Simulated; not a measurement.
# ZrO2: symmetry broken, then relaxed, part 2 of 2

The task, for ZrO2: disturb the structure and relax it again.

DFT r2SCAN, scalar-relativistic, plane waves, PAW. The steps go on from the part before.

## 5. Relaxation of the disturbed structure

Contents of input.yaml:

```yaml
crystal:
  lattice:
    - [-3.9755510981, 0.1552110575, -0.0044356649]
    - [-0.0064391143, 0.0526831301, -5.0838807287]
    - [0.3104221149, -7.0983273076, 0.0725828741]
  atoms:
    - { symbol: Zr, position: [0.0046402234, 0.9676981381, 0.4837426112] }
    - { symbol: Zr, position: [0.1456932192, 0.9768697069, 1.0603662757] }
    - { symbol: Zr, position: [0.4710164387, 0.5916175788, 0.2360873856] }
    - { symbol: Zr, position: [0.5249374206, 0.5829958325, 0.7602073905] }
    - { symbol: O, position: [1.1144707401, 0.8264712065, 0.3168665595] }
    - { symbol: O, position: [0.9460305762, 0.7696386382, 0.7735393535] }
    - { symbol: O, position: [-0.0262009931, 0.3238092956, 0.2346378144] }
    - { symbol: O, position: [-0.2028238977, 0.1113404403, 0.7135427438] }
    - { symbol: O, position: [0.3873985976, 0.640841647, -0.0177991552] }
    - { symbol: O, position: [0.5790913651, 0.7565976663, 0.6040074191] }
    - { symbol: O, position: [0.5235547512, 0.2377086563, 0.3730698327] }
    - { symbol: O, position: [0.5321915588, 0.2144111937, 0.9617317691] }
basis:
  ecutwfc: 500
kpoints:
  mp_grid: { grid: [6, 4, 4] }
hamiltonian:
  xc: r2scan
scf:
  occupations: { method: gaussian, width: 0.05 }
output:
  forces: true
  stress: true
  eigenvalues: true
relax:
  adjacent_minimum: "off"
  f_tol: 0.01
  max_steps: 80
  cell: { stress_tol: 0.1 }
```

On the command line:

```console
$ dft run input.yaml --threads 2 --pin off --max-ram 5120MiB --backend cpu --events-out ev --progress --plain --runs-dir out
```

The program printed:

```text
Warning: RAYON_NUM_THREADS=2 ignored (pool sized by the plan → 2); use --threads N
Engine: dft, x86_64-unknown-linux-gnu
Pseudopotentials: kind: paw
Pseudopotential: Zr, paw, valence charge 12, recommended cutoff 500 eV (meta_gga), Zr.paw
Pseudopotential: O, paw, valence charge 6, recommended cutoff 500 eV (meta_gga), O.paw
Functional definition: r2SCAN
  parameter k0 = 0.174
  parameter k1 = 0.065
  parameter a1 = 4.9479
  exchange = r2scan_x(k0 = k0, k1 = k1, a1 = a1)
  correlation = r2scan_c
Crystal: 12 atoms, lattice volume = 143.206 Å³
Basis set: ecut = 500 eV, 3645 PW (Γ), exchange–correlation on 120×160×216 points (64 copies of the dense FFT grid, shifted against one another)
Bands: 60, of which v1, the nominal top of the filled ones, is band 48 counted from 1 (47 counted from 0)
Symmetry: 1 space group operations
Space group: P1 (ITA 1), of the structure as read, at distance tolerance 5.2e-5 Å
k-points: 52 of 96 (time reversal used)
Non-local potential: Zr, projectors of the file, l = 0: 3, l = 1: 2, l = 2: 2, l = 3: 2
Non-local potential: O, projectors of the file, l = 0: 2, l = 1: 2, l = 2: 1
PAW form: soft (Blöchl's): semilocal exchange-correlation on the pseudo side does not see the compensation charge
PAW frozen core: Zr, regenerated for the run's functional (the file was generated under x = pbe(κ = 0.804, μ = 0.2195149727645171), c = pbe(β = 0.06672455060314922))
PAW frozen core: O, regenerated for the run's functional (the file was generated under x = pbe(κ = 0.804, μ = 0.2195149727645171), c = pbe(β = 0.06672455060314922))
PAW one-centre angular grid: Zr, 590 points (default); XC on 160 Gauss nodes
PAW one-centre angular grid: O, 302 points (default); XC on 160 Gauss nodes
Initial density: superposition of atomic densities (neutral atoms: chi_scale 0, normalization atom), corrected by the library's trained network
Initial wavefunctions: pseudopotential atomic-orbital guess
Functional: x = r2scan, c = r2scan; τ floored in thin density (d = 2e-4 eV/Å³)
SCF iter   1: F=—  HF=-21317.791322 eV  |F-HF|=—  |Δ(HF+E_count)|=         —  Δρ=4.07e-2  dr2=4.68e0  dr2_τ=1.85e0  ethr=1.77e-3  ⟨swp⟩=6.0  Hψ=11840  notcnv=0  defer=17
preconditioner: auto → Resta (q_TF=auto, 2.552 Å⁻¹)  ε∞=5.8  [insulator: Δε(μ)=0.374 eV  Ē_g=11.379 eV  σ=0.050 eV  W_gap=1.00  n_scr=38 (ndim 8)  ℏωp=24.8 eV  f_vac=0.037  D(μ)=0.00/eV (n_scr^D=0)  ε∞_Penn≈5.8]
SCF iter   2: F=—  HF=-21318.467451 eV  |F-HF|=—  |Δ(HF+E_count)|=   6.76e-1  Δρ=7.86e-2  dr2=1.52e1  dr2_τ=1.05e0  ethr=1.77e-3  ⟨swp⟩=3.0  Hψ=5531  notcnv=0  defer=382  recentre
preconditioner: auto → LDOS  [metal: Δε(μ)=0.013 eV  Ē_g=10.988 eV  σ=0.050 eV  W_gap=0.15  n_scr=38 (ndim 8)  ℏωp=24.8 eV  f_vac=0.037  D(μ)=2.34/eV (n_scr^D=10)  β→1.0]
SCF iter   3: F=—  HF=-21317.879158 eV  |F-HF|=—  |Δ(HF+E_count)|=   5.88e-1  Δρ=2.71e-2  dr2=2.23e0  dr2_τ=2.95e-2  ethr=1.77e-3  ⟨swp⟩=2.2  Hψ=4876  notcnv=0  defer=352
SCF iter   4: F=—  HF=-21317.700343 eV  |F-HF|=—  |Δ(HF+E_count)|=   1.79e-1  Δρ=7.78e-3  dr2=1.01e-1  dr2_τ=8.97e-3  ethr=1.77e-3  ⟨swp⟩=2.0  Hψ=3627  notcnv=0  defer=342
SCF iter   5: F=—  HF=-21317.696158 eV  |F-HF|=—  |Δ(HF+E_count)|=   4.18e-3  Δρ=3.86e-3  dr2=3.13e-2  dr2_τ=1.26e-3  ethr=1.05e-4  ⟨swp⟩=2.0  Hψ=3847  notcnv=0  defer=337
SCF iter   6: F=—  HF=-21317.695399 eV  |F-HF|=—  |Δ(HF+E_count)|=   7.60e-4  Δρ=9.20e-4  dr2=2.06e-3  dr2_τ=1.07e-4  ethr=3.26e-5  ⟨swp⟩=1.8  Hψ=2840  notcnv=0  defer=337
SCF iter   7: F=—  HF=-21317.695374 eV  |F-HF|=—  |Δ(HF+E_count)|=   2.50e-5  Δρ=4.17e-4  dr2=3.71e-4  dr2_τ=1.74e-5  ethr=2.15e-6  ⟨swp⟩=1.5  Hψ=2945  notcnv=0  defer=337
SCF iter   8: F=—  HF=-21317.695375 eV  |F-HF|=—  |Δ(HF+E_count)|=   1.02e-6  Δρ=2.05e-4  dr2=5.71e-5  dr2_τ=4.47e-6  ethr=3.86e-7  ⟨swp⟩=2.0  Hψ=3311  notcnv=0  defer=337
SCF iter   9: F=—  HF=-21317.695370 eV  |F-HF|=—  |Δ(HF+E_count)|=   4.88e-6  Δρ=8.91e-5  dr2=1.16e-5  dr2_τ=6.92e-7  ethr=5.94e-8  ⟨swp⟩=2.3  Hψ=4049  notcnv=0  defer=337
SCF iter  10: F=—  HF=-21317.695369 eV  |F-HF|=—  |Δ(HF+E_count)|=   9.00e-7  Δρ=3.40e-5  dr2=1.75e-6  dr2_τ=1.55e-7  ethr=1.21e-8  ⟨swp⟩=2.1  Hψ=3973  notcnv=0  defer=337
SCF iter  11: F=—  HF=-21317.695369 eV  |F-HF|=—  |Δ(HF+E_count)|=   3.95e-9  Δρ=1.10e-5  dr2=1.72e-7  dr2_τ=1.37e-8  ethr=1.83e-9  ⟨swp⟩=2.0  Hψ=4018  notcnv=0  defer=337
SCF iter  12: F=-21317.695369 eV  HF=-21317.695369 eV  |F-HF|=1.38e-8  |Δ(HF+E_count)|=   1.87e-8  Δρ=4.45e-6  dr2=2.77e-8  dr2_τ=3.38e-9  ethr=1.04e-10  ⟨swp⟩=11.5  Hψ=13147  notcnv=0
SCF 1 converged in 12 iterations: F = -21317.695369 eV  dr2 = 2.77e-8
relax step   1: F+E_penalty+E_count = -21317.69536905 eV  Δ(F+E_penalty+E_count) = +0.000e0 eV  max|allowed force component| = 3.083e1 eV/Å  Δτ_max = 0.0000 Å  P = +64.029 GPa  Ω = 143.206 Å³  (12 SCF iters, dr2 threshold 1.00e-7 eV, accepted)
[... from here on, the SCF cycles and remarks between the steps are left out ...]
relax step   2: F+E_penalty+E_count = -21337.33009897 eV  Δ(F+E_penalty+E_count) = -1.963e1 eV  max|allowed force component| = 1.237e1 eV/Å  Δτ_max = 0.1947 Å  P = +17.340 GPa  Ω = 148.683 Å³  energy of the carried Pulay correction = -4.985e-3 eV  (10 SCF iters, dr2 threshold 1.20e-6 eV, accepted)
relax step   3: F+E_penalty+E_count = -21345.22318375 eV  Δ(F+E_penalty+E_count) = -7.893e0 eV  max|allowed force component| = 5.572e0 eV/Å  Δτ_max = 0.1949 Å  P = +3.421 GPa  Ω = 148.599 Å³  energy of the carried Pulay correction = -4.910e-3 eV  (9 SCF iters, dr2 threshold 1.20e-6 eV, accepted)
relax step   4: F+E_penalty+E_count = -21348.55741800 eV  Δ(F+E_penalty+E_count) = -3.334e0 eV  max|allowed force component| = 2.570e0 eV/Å  Δτ_max = 0.1991 Å  P = -0.455 GPa  Ω = 146.440 Å³  energy of the carried Pulay correction = -2.967e-3 eV  (8 SCF iters, dr2 threshold 1.20e-6 eV, accepted)
relax step   5: F+E_penalty+E_count = -21350.12972273 eV  Δ(F+E_penalty+E_count) = -1.572e0 eV  max|allowed force component| = 2.131e0 eV/Å  Δτ_max = 0.1945 Å  P = -1.125 GPa  Ω = 143.684 Å³  energy of the carried Pulay correction = -4.430e-4 eV  (8 SCF iters, dr2 threshold 1.20e-6 eV, accepted)
relax step   6: F+E_penalty+E_count = -21351.09569983 eV  Δ(F+E_penalty+E_count) = -9.660e-1 eV  max|allowed force component| = 1.685e0 eV/Å  Δτ_max = 0.1939 Å  P = -1.007 GPa  Ω = 140.680 Å³  energy of the carried Pulay correction = +2.364e-3 eV  (8 SCF iters, dr2 threshold 1.20e-6 eV, accepted)
relax step   7: F+E_penalty+E_count = -21351.76890208 eV  Δ(F+E_penalty+E_count) = -6.732e-1 eV  max|allowed force component| = 1.310e0 eV/Å  Δτ_max = 0.2000 Å  P = -0.556 GPa  Ω = 137.865 Å³  energy of the carried Pulay correction = +5.048e-3 eV  (8 SCF iters, dr2 threshold 1.20e-6 eV, accepted)
relax step   8: F+E_penalty+E_count = -21352.36893068 eV  Δ(F+E_penalty+E_count) = -6.000e-1 eV  max|allowed force component| = 8.375e-1 eV/Å  Δτ_max = 0.2000 Å  P = +0.746 GPa  Ω = 135.761 Å³  energy of the carried Pulay correction = +7.090e-3 eV  (8 SCF iters, dr2 threshold 1.20e-6 eV, accepted)
relax step   9: F+E_penalty+E_count = -21352.58832067 eV  Δ(F+E_penalty+E_count) = -2.194e-1 eV  max|allowed force component| = 1.141e-1 eV/Å  Δτ_max = 0.2000 Å  P = +0.622 GPa  Ω = 135.551 Å³  energy of the carried Pulay correction = +7.295e-3 eV  (8 SCF iters, dr2 threshold 1.20e-6 eV, accepted)
relax step  10: F+E_penalty+E_count = -21352.59813608 eV  Δ(F+E_penalty+E_count) = -9.815e-3 eV  max|allowed force component| = 8.213e-3 eV/Å  Δτ_max = 0.0461 Å  P = +0.076 GPa  Ω = 135.552 Å³  energy of the carried Pulay correction = +7.294e-3 eV  (6 SCF iters, dr2 threshold 1.20e-6 eV, accepted)
relax step  11: F+E_penalty+E_count = -21352.59817177 eV  Δ(F+E_penalty+E_count) = -3.568e-5 eV  max|allowed force component| = 8.331e-4 eV/Å  Δτ_max = 0.0052 Å  P = +0.002 GPa  Ω = 135.621 Å³  energy of the carried Pulay correction = +7.227e-3 eV  (6 SCF iters, dr2 threshold 3.19e-8 eV, accepted)
relax step  12: F+E_penalty+E_count = -21352.59167965 eV  Δ(F+E_penalty+E_count) = +6.492e-3 eV  max|allowed force component| = 9.023e-4 eV/Å  Δτ_max = 0.0000 Å  P = -0.017 GPa  Ω = 135.621 Å³  stress off target by 2.76e-2 GPa  SCF on the basis re-selected at this cell (its energy is not comparable with the rows above)  (6 SCF iters)
basis re-selected at this cell: Δ(F+E_penalty+E_count) = +6.492e-3 eV, ΔP = -0.019 GPa vs the last step (what re-selecting the basis moved, of the pressure what is left beyond the Pulay correction that the steps carried, after the strain that the cell walked since its last selection, with what the two solves' SCF thresholds leave and, on support functions, any second-order correction that the steps lacked; it is no measure of the basis error at this ecutwfc). The dense FFT grid was sized anew with the basis: this SCF ran on 27×40×54 points, the steps before it on 30×40×54, so part of this shift can come from that change (see relax.cell in the input reference). This SCF's stress stands 2.76e-2 GPa from its target on what of the cell is left free (relax.cell.stress_tol is 1.00e-1 GPa) and its largest allowed force component is 9.02e-4 eV/Å (relax.f_tol is 1.00e-2 eV/Å): within both
SCF converged after 6 iterations
Free energy (F): -21352.591680 eV
Harris-Foulkes:  -21352.591680 eV  (|F-HF|=3.57e-10)
Internal energy: -21352.591680 eV  (E = F + TS)
E sigma→0 (E₀):  -21352.591680 eV
Fermi energy:    13.042324 eV
--- Per-component energies (eV) ---
  E_band       = -372.179076
  E_kinetic    = 2756.248874
  E_local      = -4707.036051  (includes V_loc(G=0)·N_el)
  E_nonlocal   = 678.595073
  E_hartree    = 1556.295043
  E_xc         = -1221.864607
  E_vxc        = -1704.832279  (∫ρ·V_xc dr)
  E_paw        = -13158.400685  (= ΣΔE_a)
  E_vpaw       = -611.392100  (= ΣTr[D̂ρ^β])
  E_aug_tail   = 0.008245  (compensation charges beyond the density's cutoff)
  E_vtau       = 103.638424  (kinetic-family band-sum trace: ∫τ·v_τ [+ j·A + Jᵃ·Aᵃ] dr)
  E_ewald      = -7255.523078
  E_core_change = -0.914494  (= ΣΔE_core)
  E_smearing   = -0.000000  (= −TS)
  E_closure    = -0.000000  (closes the sum)
  Σ components = -21352.591680   (vs F -21352.591680, Δ=0.00e0)
--- Forces (eV/Å), atoms counted from 1 ---
  atom   1  Zr    -0.00008126     0.00034028    -0.00010047
  atom   2  Zr     0.00003427    -0.00050724    -0.00066674
  atom   3  Zr    -0.00019454     0.00083938    -0.00006829
  atom   4  Zr    -0.00020105    -0.00024244     0.00077643
  atom   5  O      0.00013982    -0.00020311     0.00015613
  atom   6  O      0.00013916     0.00036759    -0.00072714
  atom   7  O      0.00026233     0.00013135     0.00031198
  atom   8  O      0.00000413    -0.00019659     0.00090224
  atom   9  O      0.00009509     0.00071473    -0.00012986
  atom  10  O      0.00018116    -0.00089439     0.00005476
  atom  11  O     -0.00014072     0.00041484    -0.00029231
  atom  12  O     -0.00023703    -0.00076611    -0.00021713
  max |Σ_I F_I| component: 1.71e-6 eV/Å
--- Stress (GPa, compression-positive) ---
       -0.021795       0.006293      -0.000123
        0.006293      -0.020843       0.000290
       -0.000123       0.000290      -0.009053
  P = ⅓ Tr σ = -0.0172 GPa (-0.172 kbar)
--- Band table (eV; the first three rows and the last of 52) ---
  k-point 0: bands = ["-38.1450", "-38.1007", "-38.1006", "-38.0917", "-16.0184", "-15.8715", "-15.8715", "-15.5784", "-15.5783", "-15.4398", "-15.4398", "-15.3495", "-15.3494", "-15.3427", "-15.2947", "-15.2947", "-7.7546", "-6.5661", "-6.5312", "-6.5311", "-5.9711", "-5.9710", "-5.9127", "-5.6688", "5.8761", "6.0801", "6.2577", "6.2578", "6.4947", "6.4948", "7.7210", "7.7215", "8.0357", "8.0358", "8.3110", "8.3113", "8.6847", "8.6849", "9.2990", "9.2993", "9.4217", "9.4221", "10.0243", "10.5868", "10.6254", "10.6255", "10.6342", "10.6344", "15.3443", "15.7148", "15.7149", "15.8472", "16.5272", "16.6187", "16.6730", "16.6735", "17.9324", "17.9325", "17.9470", "18.2951"]
[... 3 lines left out ...]
--- Relaxed structure (11 steps of the walk, 11 accepted, 1 SCFs on fresh bases) ---
  F+E_penalty+E_count = -21352.59167965 eV   max|allowed force component| = 9.023e-4 eV/Å   (the final SCF, on the basis selected at the relaxed cell)
  cell:  # Å, volume = 135.6206 Å³
    - [-3.6014599427360565, 6.959147666502029e-5, -4.159294034652896e-5]
    - [-5.7375089999210475e-5, -8.169657191498675e-5, -5.228058294511091]
    - [0.0001264288293053699, -7.20288684176163, -0.00011134018137273771]
  atoms:
    - { symbol: Zr, position: [-2.0209503072148005e-5, 1.0000050906915365, 0.5000049346261146] }
    - { symbol: Zr, position: [-1.3553676181002572e-5, 0.9999882151490753, 0.9999968348000772] }
    - { symbol: Zr, position: [0.4999677193298864, 0.5000000241434965, 0.25002542517543075] }
    - { symbol: Zr, position: [0.49996007498347755, 0.5000058902118842, 0.7500141587878834] }
    - { symbol: O, position: [1.0000459811851303, 0.8032257873765448, 0.2500053463579319] }
    - { symbol: O, position: [1.0000480127764373, 0.8032050332315332, 0.7500073458339734] }
    - { symbol: O, position: [-1.4363345612841324e-5, 0.3032209800652501, 0.24999367527208413] }
    - { symbol: O, position: [-2.17283293238973e-5, 0.30323232983743, 0.7499764721971633] }
    - { symbol: O, position: [0.5000413108629411, 0.6967707785297585, 1.642272972014563e-5] }
    - { symbol: O, position: [0.5000473444611541, 0.696793544370304, 0.4999995178590469] }
    - { symbol: O, position: [0.4999790974314757, 0.19678370061388192, 0.4999974301994336] }
    - { symbol: O, position: [0.49998031392368664, 0.19676862597930322, 0.9999624360611384] }
```

It took 11 min on 2 threads of Intel Xeon Platinum 8175M at 2.50GHz (Skylake/Cascade Lake), shared host; peak memory 1.1 GiB.

Step by step:

| step | energy from step 1 (eV/cell) | largest force component (eV/Å) | pressure (GPa) | volume (Å³) |
| --- | --- | --- | --- | --- |
| 1 | 0.0000 | 30.8280 | 64.03 | 143.21 |
| 2 | -19.6347 | 12.3736 | 17.34 | 148.68 |
| 3 | -27.5278 | 5.5716 | 3.42 | 148.60 |
| 4 | -30.8620 | 2.5695 | -0.45 | 146.44 |
| 5 | -32.4344 | 2.1306 | -1.12 | 143.68 |
| 6 | -33.4003 | 1.6847 | -1.01 | 140.68 |
| 7 | -34.0735 | 1.3099 | -0.56 | 137.86 |
| 8 | -34.6736 | 0.8375 | 0.75 | 135.76 |
| 9 | -34.8930 | 0.1141 | 0.62 | 135.55 |
| 10 | -34.9028 | 0.0082 | 0.08 | 135.55 |
| 11 | -34.9028 | 0.0008 | 0.00 | 135.62 |
| 12 | -34.8963 | 0.0009 | -0.02 | 135.62 |

Step 1 is the start. Step 12 repeats the geometry before it on a plane-wave basis chosen anew for that cell, so its energy need not be comparable with the rows above.

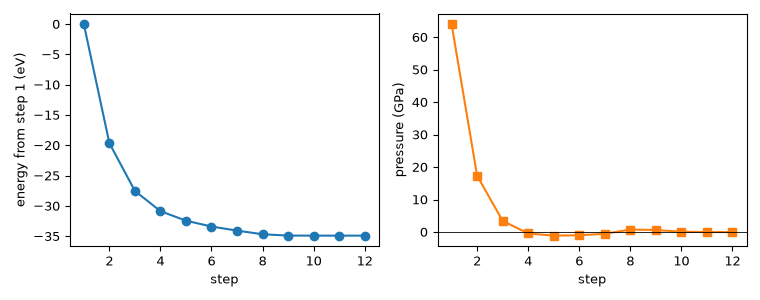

Energy and pressure along the relaxation.

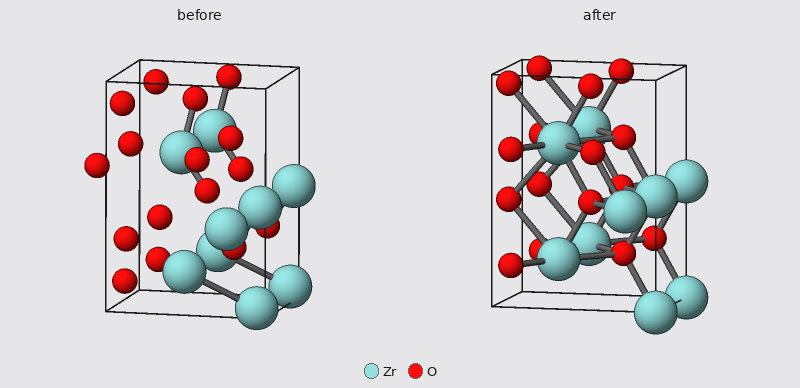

The structure before (left) and after (right) the relaxation, drawn at the same scale.

|  | before | after | change |
| --- | --- | --- | --- |
| a (Å) | 3.979 | 3.601 | -9.5 % |
| b (Å) | 5.084 | 5.228 | +2.8 % |
| c (Å) | 7.105 | 7.203 | +1.4 % |
| α (°) | 91.18 | 90.00 | -1.3 % |
| β (°) | 94.74 | 90.00 | -5.0 % |
| γ (°) | 89.84 | 90.00 | +0.2 % |
| volume (Å³/atom) | 11.93 | 11.30 | -5.3 % |
| shortest distance (Å) | 1.462 | 2.074 | +41.8 % |
| space group (0.01 Å) | P1 | P4_2/nmc | changed |

## 6. Summary of results

This closing draws on all 2 parts. Changes of volume or cell count from the first structure of part 1.

| quantity | value |
| --- | --- |
| cost of the disturbance | 2908.0 meV/atom |
| end of the relaxation, from the reference | +0.0 meV/atom |
| final space group | P4_2/nmc (tolerance 0.05 Å; reference P4_2/nmc) |
| volume change | -0.00 % |

In words: It comes back to the reference (within 1.5 meV/atom), so the structure resists this disturbance. Where forces pass 15 eV/Å atoms stand far too close, the PAW spheres overlap strongly and those numbers are rough.
